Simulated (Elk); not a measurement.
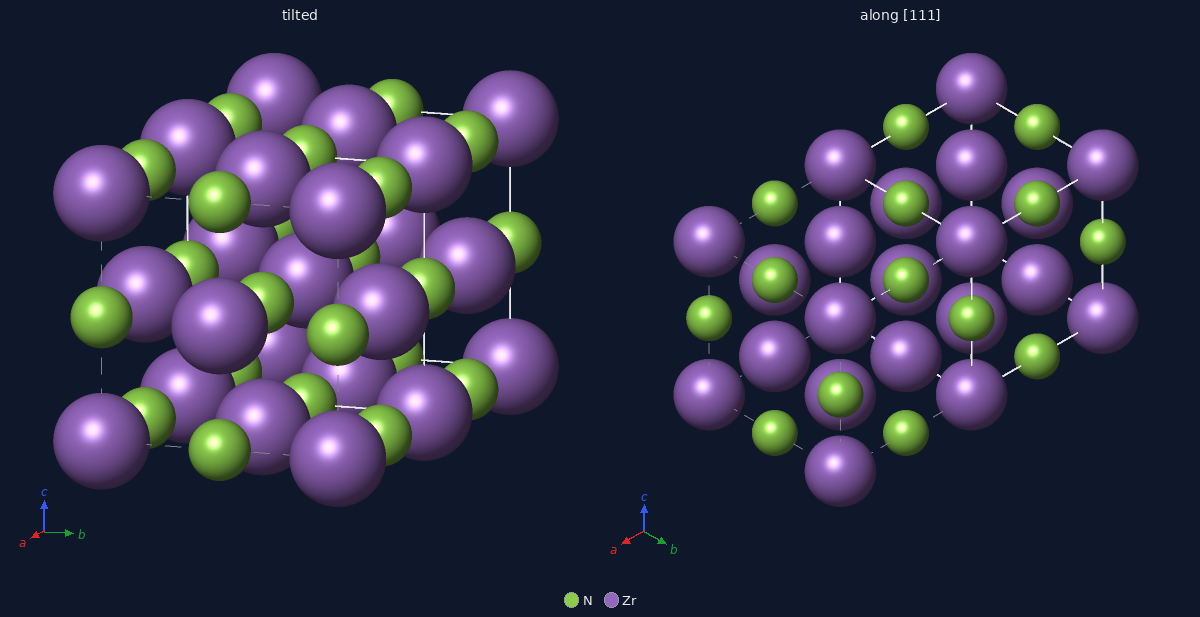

Spheres-only drawing of the structure, looking slightly off an axis and along [111]. The picture spans 2×1×1 cells, one drawn cell (a repeat of the simulation cell) being drawn with solid lines. Cell: a = 4.569 Å, b = 4.569 Å, c = 4.568 Å, α = 90.00°, β = 90.00°, γ = 89.14°.

The structure is one of ZrN. Strictly the space group is Immm (No. 71, within 0.01 Å). It is a distorted form of a face-centred cubic structure, space group Fm-3m (No. 225) within 0.25 Å: rock salt (NaCl type). Cell content: 4 Zr, 4 N, that is 4 formula units.

The model was built from a structure as deposited in the Crystallography Open Database. The cell was then strained or its atoms displaced on purpose. It went into a calculation with Elk.

Timing: the Elk run behind this (2 atoms in its input) took 96 s of wall time on one thread (processor not recorded).
